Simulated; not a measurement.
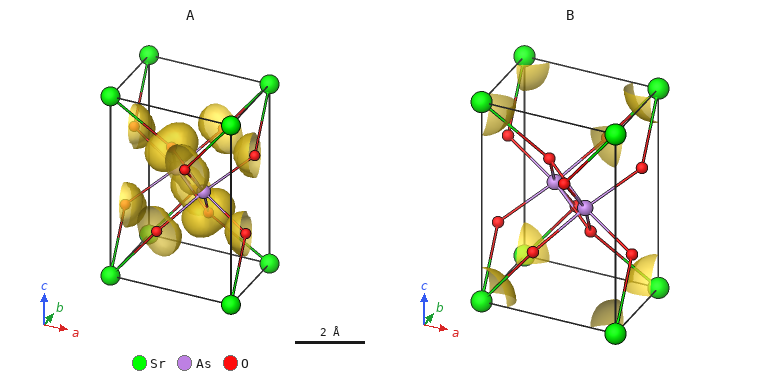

SrAs2O6: densities of the states in two energy windows, as isosurfaces (each at a level of its own) in the conventional cell.

Space group P-31m; not relaxed (largest force 0.3 eV/Å). The cell comes from a database of computed structures, not from a measurement.

All numbers below come from an electronic-structure code, DFT PBEsol, scalar-relativistic, plane waves, PAW.

In a PAW calculation such maps are meaningful between the atoms, not at the nuclei.

The windows, about the valence-band maximum, are −13.61 to −13.15 eV and −0.6 to 0.0 eV. Which panel shows which?

Panel A: −0.6 to 0.0 eV, the top of the valence band, mainly O 2p (over 95 %).
Panel B: −13.61 to −13.15 eV, a separate group of bands (semicore or deep states), mainly Sr 4p (95 %).
The characters are Löwdin shares on a minimal set of atomic orbitals.

Run times: of two timed runs behind this (inputs of 9 atoms), the shorter needed 6.5 s of wall time and the longer 38 s, on 2 threads of Arm Neoverse V1. The hosts were shared with other jobs. The program was a development build.
